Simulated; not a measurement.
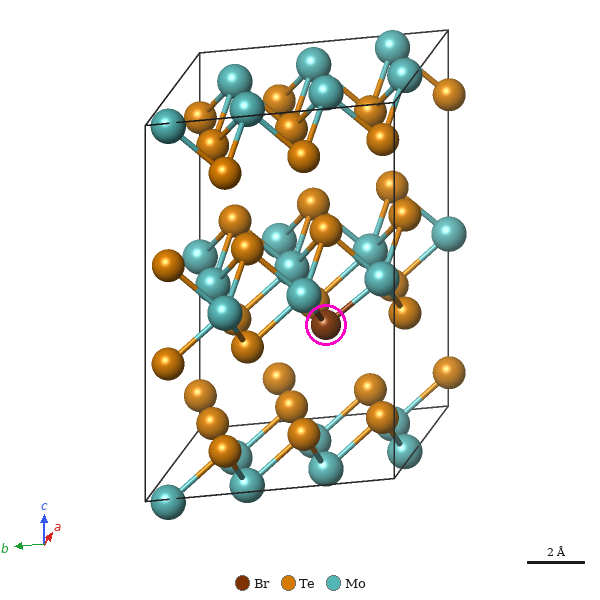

Shown here is a ball-and-stick view of the crystal, taken from a general direction. The edges of the supercell are marked. The host is Te₂Mo, in a cell of 42 sites, and the cell carries a charge of +1. A ring marks the defect's site.

Question: What kind of defect was put in?

Answer: Bromine on a tellurium site (a substitutional impurity). It is bonded to three Mo in a trigonal pyramidal arrangement at about 2.6 Å.

The atoms were relaxed in the host's cell with the program, DFT LDA, scalar-relativistic, plane waves, PAW.

Timing: the LDA relaxation behind this (42 atoms in its input) needed 7.1 min of wall time on 4 threads of Arm Neoverse V1, with a peak memory of 6.7 GiB. The machine was shared, so the time is rough. The program was a development build.
